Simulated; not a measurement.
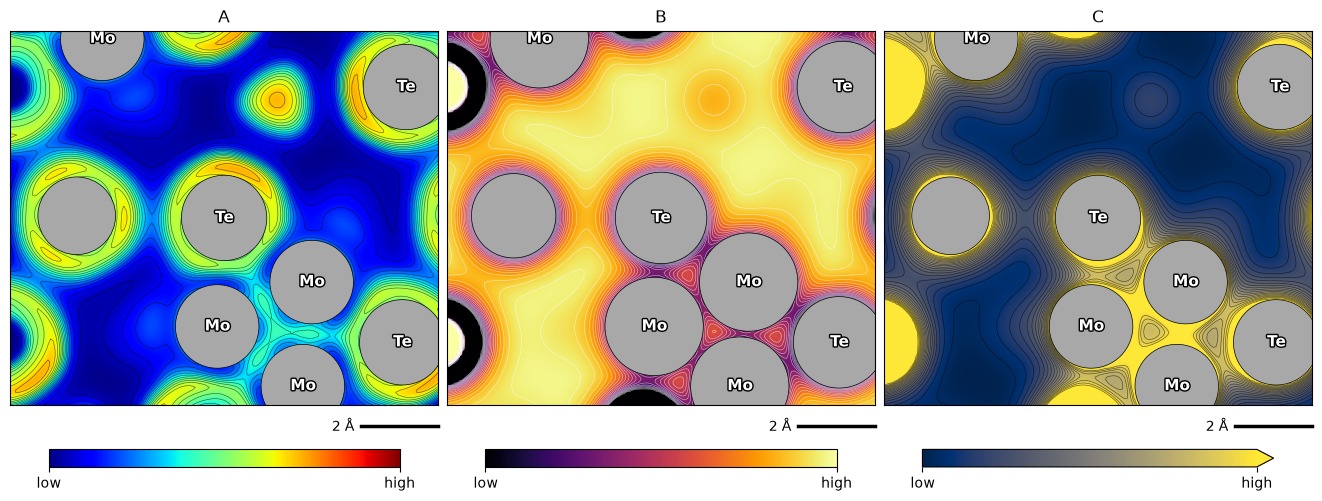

Te$_{4}$Mo$_{3}$: 3 fields on the (001) plane of the conventional cell, with unlabelled colour scales. Grey discs cover the atomic cores.

Space group R-3; started from the database_148 prototype, which need not be the ambient phase; computed without spin polarisation.

The calculation used DFT PBE, scalar-relativistic, plane waves, PAW.

> Which field does each panel show? The fields are: electron localisation function, electrostatic potential energy of an electron and valence pseudo-density.

Panel A: electron localisation function. Panel B: electrostatic potential energy of an electron (low next to the atoms, rising into the space between them). Panel C: valence pseudo-density. From the grid: Mo–Mo (2.69 Å): ρ at the midpoint is about 0.46 e/Å³; the ELF is about 0.45 at the midpoint. Te–Mo (2.81 Å): the density is about 0.36 e/Å³ at the midpoint; the ELF is about 0.40 at the midpoint.

A run of the PBE cell relaxation behind this (14 atoms in its input) took 2.4 min on 4 threads of Arm Neoverse V1, with a peak memory of 2 GiB. The host was shared, and the program was a development build.
